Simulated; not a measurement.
Consider SnO.

Input

```
crystal:
  lattice:
    - [0.0, 0.0, -4.22197]
    - [-3.355005, 0.0, 0.0]
    - [-1.6775025, 11.348208, 0.0]
  atoms:
    - { symbol: Sn, position: [0.486856, -0.43297725, 0.8659545] }
    - { symbol: Sn, position: [0.486856, -0.18297725, 0.3659545] }
    - { symbol: Sn, position: [0.986856, 0.43297725, 0.1340455] }
    - { symbol: Sn, position: [0.986856, 0.18297725, 0.6340455] }
    - { symbol: O, position: [0.263143, -0.0978125, 0.195625] }
    - { symbol: O, position: [0.263143, -0.3478125, 0.695625] }
    - { symbol: O, position: [0.763143, 0.0978125, 0.804375] }
    - { symbol: O, position: [0.763143, 0.3478125, 0.304375] }
basis:
  ecutwfc: 420
kpoints:
  mp_grid: { grid: [6, 8, 3] }
hamiltonian:
  xc: lda
scf:
  occupations: { method: gaussian, width: 0.05 }
output:
  forces: true
  stress: true
  eigenvalues: true
  write_density: true
  write_potential: true
  elf: true
  volumetric_format: npy
```

Run with:

```sh
dft run input.yaml --threads 2 --pin off --max-ram 5120MiB --backend cpu --events-out ev --progress --plain --runs-dir out
```

Below, planes, directions and counts refer to the conventional cell (a = 3.36 Å, b = 22.70 Å, c = 4.22 Å, α = 90.00°, β = 90.00°, γ = 90.00°).

Space group Cmc2₁; a cell that goes back to a database of computed crystals (as listed there, or changed since), not necessarily the ambient phase; not relaxed (largest force 0.8 eV/Å); computed pressure about −5 GPa in this cell.

Level of theory: DFT LDA, scalar-relativistic, plane waves, PAW.

What can the converged valence pseudo-density and electron localisation function tell about the bonding?

Sn–O (2.15 Å): ρ at the midpoint is about 0.56 e/Å³; the ELF peaks at about 0.80 in the valence shell of O, 0.6 Å from its nucleus, and is about 0.25 at the midpoint: no shared electron pair shows on this line.

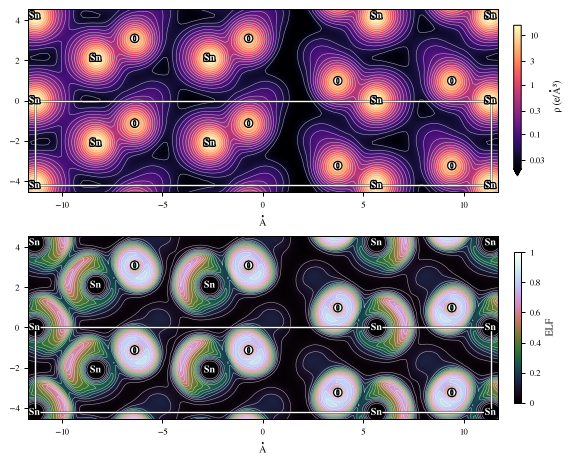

Computed valence pseudo-density and electron localisation function on the (100) plane of the conventional cell, in this order. 

In a PAW calculation such maps are meaningful between the atoms, not at the nuclei.

Cost: the LDA single point behind this (8 atoms in its input) took 23 s of wall time on 2 threads of Intel Xeon at 2.7 GHz, with a peak memory of 0.58 GiB. The host was shared, and the program was a development build.
